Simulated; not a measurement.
# TiAu (Pm-3m): notebook

The runs below take TiAu through single point, with r2SCANh, r2SCAN50.

Everything below comes from runs of the program. Logs are shortened: lines on timing, memory, paths and dates and some standing lists are left out, and cuts for length are marked.

### 1 The crystal as given

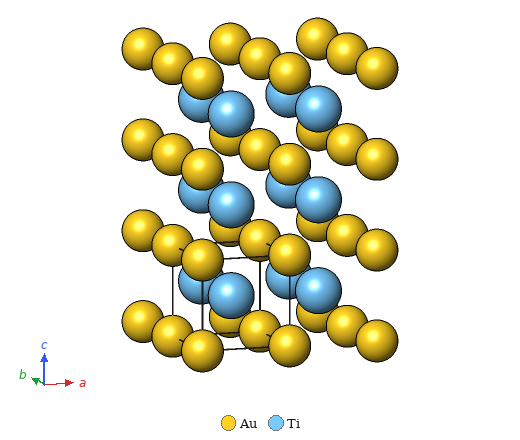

The structure, seen slightly off an axis (gold amber, titanium blue).

Measurements of this composition are mostly on another form, of space group No. 51.

### 2 Single point, r2SCANh

The input, input:

```
crystal:
  lattice:
    - [3.254, 0.0, 0.0]
    - [0.0, 3.254, 0.0]
    - [0.0, 0.0, 3.254]
  atoms:
    - { symbol: Au, position: [0.0, 0.0, 0.0] }
    - { symbol: Ti, position: [0.5, 0.5, 0.5] }
hamiltonian:
  xc: r2scanh
  pseudopotentials: { kind: paw }
kpoints:
  mp_grid: { grid: [4, 4, 4] }
scf:
  occupations: { method: fermi_dirac, width: 0.05 }
output:
  forces: true
  stress: true
  eigenvalues: true
```

Potentials or basis: built-in PAW.

What it wrote:

```text
Warning: output.stress: scf.convergence.dr2_threshold = 1e-7 eV (the SCF's general default) is looser than the 2e-10 eV advised for a printed stress (1e-10 eV for each atom of the cell: 2). What an SCF threshold leaves in a stress goes as its square root, and in the free energy as the threshold itself, and one threshold admits the most on a small cell: of the crystals measured, under no hybrid functional and no lock of the moments, on runs that ended without the residual-converged pass, on stresses that held no estimate of that error, the worst erred by over 100 MPa in a component at 1e-7 eV an atom and by under 5 at 1e-10. Set scf.convergence.dr2_threshold to 2e-10 eV or tighter. The threshold is an SCF's pass mark: one that does not reach it within its budget of iterations ends unconverged, or closes short of it on a stop that the run arms, and scf.convergence.dr2_threshold's page says what that costs each kind of run
Warning: output.stress: scf.exx.energy_threshold = 1e-6 eV is looser than the 2e-8 eV advised for a stress under a hybrid functional (1e-8 eV for each atom of the cell: 2). Every SCF of the exchange loop can meet its threshold on dr2 while the loop round them stops early: no threshold on dr2 bounds what that leaves in the stress. Set scf.exx.energy_threshold to 2e-8 eV or tighter. The threshold is the loop's pass mark: a loop that does not reach it within its budget of cycles ends unconverged, and scf.exx.energy_threshold's page has the law
GPUs: using 1 of 1 available (devices: 1).
Engine: dft, x86_64-unknown-linux-gnu
Pseudopotentials: kind: paw
Pseudopotential: Au, paw, valence charge 19, recommended cutoff 500 eV (meta_gga), Au.paw
Pseudopotential: Ti, paw, valence charge 12, recommended cutoff 500 eV (meta_gga), Ti.paw
Functional definition: r2SCANh
  parameter a = 0.1
  parameter k0 = 0.174
  parameter k1 = 0.065
  parameter a1 = 4.9479
  exchange = (1 - a)*r2scan_x(k0 = k0, k1 = k1, a1 = a1) + a*exact_x
  correlation = r2scan_c
device memory: the entry about to start is reckoned to put 0.6 GiB on a device that reports 37.5 GiB free (of which the cap on the GPU budget leaves the run 18.0 GiB)
GPU FFT provider: cuFFT
GPU libraries: cuBLAS 13.8.2, cuFFT 12.4.0, cuSOLVER 12.3.4
Crystal: 2 atoms, lattice volume = 34.455 Å³
Basis set: ecut = 500 eV, 895 PW (Γ), exchange–correlation on 96×96×96 points (64 copies of the dense FFT grid, shifted against one another)
Bands: 20, of which v1, the nominal top of the filled ones, is band 16 counted from 1 (15 counted from 0)
Symmetry: 48 space group operations
Space group: Pm-3m (ITA 221), of the structure as read, at distance tolerance 3.3e-5 Å
k-points: 10 of 64
Non-local potential: Au, projectors of the file, l = 0: 3, l = 1: 2, l = 2: 2, l = 3: 1
Non-local potential: Ti, projectors of the file, l = 0: 3, l = 1: 2, l = 2: 3, l = 3: 1
PAW form: soft (Blöchl's): semilocal exchange-correlation on the pseudo side does not see the compensation charge
PAW frozen core: Au, regenerated for the run's functional, and the local potential with it (the file was generated under x = pbe(κ = 0.804, μ = 0.2195149727645171), c = pbe(β = 0.06672455060314922))
PAW frozen core: Ti, regenerated for the run's functional, and the local potential with it (the file was generated under x = pbe(κ = 0.804, μ = 0.2195149727645171), c = pbe(β = 0.06672455060314922))
PAW one-centre angular grid: Au, 590 points (default); XC on 160 Gauss nodes
[... 59 lines left out ...]
SCF iter   6: F=—  HF=-15666.564232 eV  |F-HF|=—  |Δ(HF+E_count)|=   1.13e-8  Δρ=2.79e-7  dr2=2.70e-9  dr2_τ=1.78e-12  ethr=3.30e-12  ⟨swp⟩=5.0  Hψ=594  notcnv=0
Mixer restart at iter 6: flushing history
SCF iter   7: F=—  HF=-15666.564232 eV  |F-HF|=—  |Δ(HF+E_count)|=   7.67e-9  Δρ=2.10e-6  dr2=7.20e-10  dr2_τ=5.01e-11  ethr=1.05e-12 (applied; sched 1.00e-12)  ⟨swp⟩=4.2  Hψ=473  notcnv=0
SCF iter   8: F=—  HF=-15666.564232 eV  |F-HF|=—  |Δ(HF+E_count)|=   1.19e-9  Δρ=1.20e-6  dr2=6.12e-10  dr2_τ=3.24e-11  ethr=1.14e-12 (applied; sched 1.00e-12)  ⟨swp⟩=4.1  Hψ=502  notcnv=0
SCF iter   9: F=—  HF=-15666.564232 eV  |F-HF|=—  |Δ(HF+E_count)|=   1.01e-9  Δρ=2.44e-6  dr2=3.13e-9  dr2_τ=1.88e-10  ethr=1.24e-12 (applied; sched 1.00e-12)  ⟨swp⟩=4.7  Hψ=573  notcnv=0  recentre
SCF iter  10: F=-15666.564232 eV  HF=-15666.564232 eV  |F-HF|=0.00e0  |Δ(HF+E_count)|=  6.84e-10  Δρ=1.64e-7  dr2=6.40e-12  dr2_τ=7.27e-13  ethr=1.20e-12 (applied; sched 1.00e-12)  ⟨swp⟩=4.4  Hψ=549  notcnv=0
SCF 3 converged in 10 iterations: F = -15666.564232 eV  dr2 = 6.40e-12
  Residual-converged pass: ⟨swp⟩=4.0  Hψ=562  notcnv=0  max |occ|·‖R‖ = 8.7e-9 eV (tolerance 1.0e-8 eV)  dr2=6.46e-12  dr2_τ=7.58e-13  dr2_onsite=1.02e-12  max |Δocc| = 3.4e-14
hybrid outer 2: dexx = +6.303e-6 eV, tail = 2.41e-9 eV, Δε = 1.07e-2 eV (about 1.61e-4 eV left of the loop's levels)
hybrid SCF converged: 2 outer / 22 inner (+9 warm-up), last move |dexx| = 6.30e-6 eV, tail = 2.41e-9 eV
Stability not checked: this state was not tested for a lower state beside it, because the functional holds exact exchange (a hybrid, or Hartree-Fock), whose exchange loop this test does not read (fock_operator; see scf.lower_state_search)
Free energy (F): -15666.564232 eV
Frozen-core exchange: fock
Harris-Foulkes:  -15666.564232 eV  (|F-HF|=0.00e0)
Internal energy: -15666.556112 eV  (E = F + TS)
E sigma→0 (E₀):  -15666.560172 eV
Entropy (-TS):   -0.008120 eV (-4.060 meV/atom)
Fermi energy:    17.495662 eV
--- Per-component energies (eV) ---
  E_band       = -463.107937
  E_kinetic    = 875.298687
  E_local      = -2664.938695  (includes V_loc(G=0)·N_el)
  E_nonlocal   = 78.558096
  E_hartree    = 1120.083087
  E_xc         = -284.218866
  E_vxc        = -400.523473  (∫ρ·V_xc dr)
  E_exx        = -48.993378  (= α·E_x^exact, valence–valence)
  E_paw        = -10761.725698  (= ΣΔE_a)
  E_vpaw       = -520.787874  (= ΣTr[D̂ρ^β])
  E_aug_tail   = 0.000784  (compensation charges beyond the density's cutoff)
  E_vtau       = 27.105161  (kinetic-family band-sum trace: ∫τ·v_τ [+ j·A + Jᵃ·Aᵃ] dr)
  E_ewald      = -3979.413339
  E_core_change = -1.206789  (= ΣΔE_core)
  E_smearing   = -0.008120  (= −TS)
  E_closure    = 0.000000  (closes the sum)
  Σ components = -15666.564232   (vs F -15666.564232, Δ=0.00e0)
--- Forces (eV/Å), atoms counted from 1 ---
  atom   1  Au     0.00000000     0.00000000     0.00000000
  atom   2  Ti    -0.00000000    -0.00000000     0.00000000
  max |Σ_I F_I| component: 4.21e-30 eV/Å
--- Stress (GPa, compression-positive) ---
       -2.693172       0.000000       0.000000
       -0.000000      -2.693172       0.000000
        0.000000       0.000000      -2.693172
  P = ⅓ Tr σ = -2.6932 GPa (-26.932 kbar)
--- Band table (eV; the first three rows and the last of 10) ---
  k-point 0: bands = ["-92.9622", "-44.4773", "-43.3022", "-43.3022", "-43.3022", "-19.0711", "-19.0711", "-19.0711", "7.5484", "10.1185", "10.1185", "12.1860", "12.1860", "12.1860", "17.9286", "17.9286", "19.7177", "19.7177", "19.7177", "24.6166"]
  k-point 1: bands = ["-92.9621", "-44.4773", "-43.3119", "-43.3011", "-43.3011", "-19.1448", "-19.0674", "-19.0674", "8.6315", "10.4087", "10.7855", "11.9606", "11.9606", "12.3366", "17.1954", "17.6127", "18.5721", "18.5721", "19.4477", "21.3247"]
  k-point 2: bands = ["-92.9617", "-44.4776", "-43.3197", "-43.2998", "-43.2998", "-19.2149", "-19.0649", "-19.0649", "9.8902", "10.7409", "11.7472", "11.7472", "12.4966", "12.8650", "14.3297", "16.6188", "17.8395", "17.8395", "19.1695", "20.5508"]
  k-point 9: bands = ["-92.9606", "-44.4446", "-43.3283", "-43.3283", "-43.3283", "-19.1781", "-19.1781", "-19.1781", "10.6928", "10.6928", "10.6928", "13.2386", "13.2386", "14.9734", "14.9734", "14.9734", "20.1230", "20.1678", "20.1678", "25.5071"]
```

Wall time 7.7 s (1 × NVIDIA H100 80GB HBM3 with 2 threads of AMD EPYC 7R13 (Zen 3), shared host); peak memory 1.7 GiB.

What came out:

```yaml
Free_energy: -15666.5642 eV
Pressure: -2.7 GPa
Band_gap_on_the_k_mesh: none (metal or under the smearing width)
```

Caveat: the k mesh is coarse (spacing up to 0.48 Å⁻¹), so the values aren't converged, least of all with exact exchange; the PAW data sets come from PBE, with cores solved anew for the run's functional, which leaves a small shift of forces and pressure; the thresholds are loose for stress. Spin-orbit coupling is left out, which matters for the levels of Au.

### 3 Single point, r2SCAN50

Changes to input since step 2:

```diff
@@ -9,3 +9,3 @@
 hamiltonian:
-  xc: r2scanh
+  xc: r2scan50
   pseudopotentials: { kind: paw }
@@ -19 +19,5 @@
   eigenvalues: true
+  write_density: true
+  write_potential: true
+  elf: true
+  volumetric_format: npy
```

Potentials or basis: built-in PAW.

It took 8.9 s on 1 × NVIDIA H100 80GB HBM3 with 2 threads of AMD EPYC 7R13 (Zen 3), shared host; peak memory 1.7 GiB.

Results (log left out):

```
Free energy            : -15659.1368 eV
Pressure               : -5.9 GPa
Band gap on the k mesh : none (metal or under the smearing width)
```

Levels at points of the mesh, in eV from the Fermi level:
| k point | band 12 | band 13 | band 14 | band 15 | band 16 | band 17 | band 18 | band 19 | band 20 |
| --- | --- | --- | --- | --- | --- | --- | --- | --- | --- |
| (0.00, 0.00, 0.00) | -7.09 | -7.09 | -7.09 | 1.16 | 1.16 | 4.07 | 4.07 | 4.07 | 8.61 |
| (0.00, 0.00, -0.50) | -7.61 | -6.72 | -6.19 | -4.56 | -0.78 | 1.68 | 1.68 | 3.43 | 5.00 |
| (0.00, -0.50, -0.50) | -8.12 | -6.21 | -3.81 | -1.73 | -1.73 | 2.57 | 3.82 | 3.82 | 4.65 |
| (-0.50, -0.50, -0.50) | -6.21 | -6.21 | -3.57 | -3.57 | -3.57 | 4.41 | 4.76 | 4.76 | 9.78 |

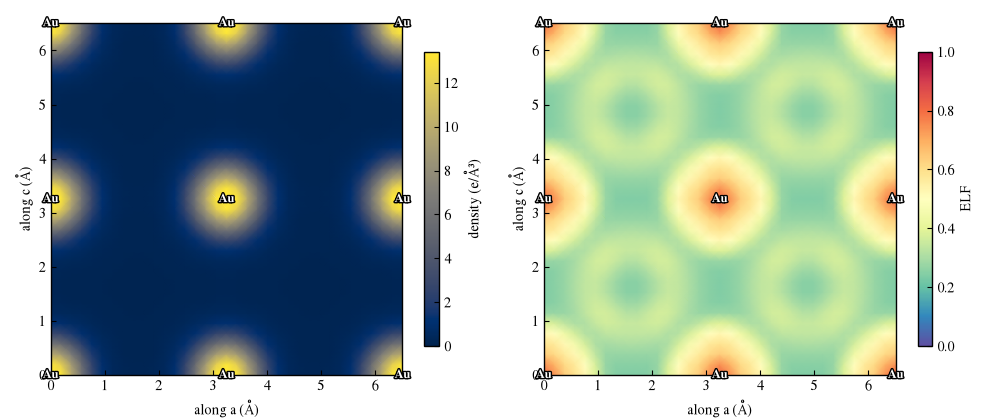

Density (left) and ELF (right) in the ac plane at y = 0.000 (fractional), which holds Au. Only atoms in the plane are labelled; the density scale stops at 13.41 e/Å³. Both are smooth PAW fields of the valence electrons: close to the nuclei they are not physical.

Caveat: the k mesh is coarse (spacing up to 0.48 Å⁻¹), so the values aren't converged, least of all with exact exchange; the PAW data sets come from PBE, with cores solved anew for the run's functional, which leaves a small shift of forces and pressure; the thresholds are loose for stress.
